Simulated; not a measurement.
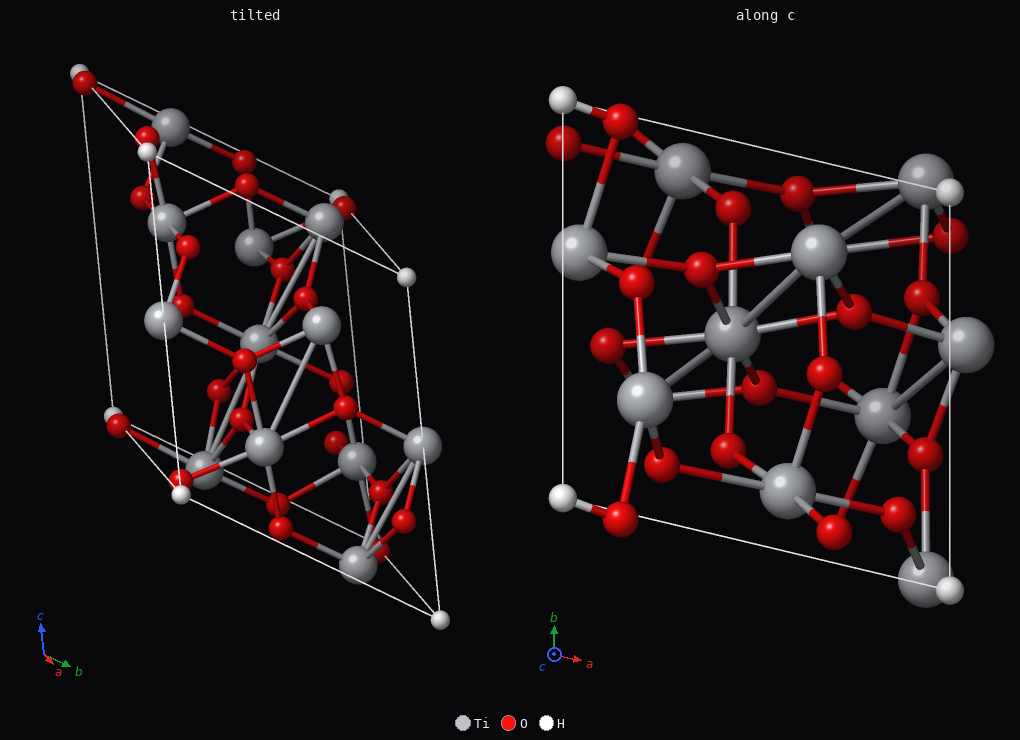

A ball-and-stick picture of a crystal structure, seen slightly off an axis and along the c axis. The simulation cell is outlined; an atom on or near a face, edge or corner is repeated at each equivalent position. Cell: a = 6.500 Å, b = 6.500 Å, c = 7.486 Å, α = 115.73°, β = 115.73°, γ = 90.00°.

- Formula: Ti₈HO₁₆.
- It has 25 atoms to the cell (8 Ti, 1 H, 16 O).

Source of the structure: a structure listed in the Materials Project, repeated into a supercell with a point defect put in. Later steps of the study changed the cell or its atoms. It was run through an electronic-structure code as a DFT input.

Cost: the r2SCAN path search behind this took 5.4 min of wall time on 8 threads of Intel Xeon Platinum 8259CL (Skylake/Cascade Lake). Shared host; development build.
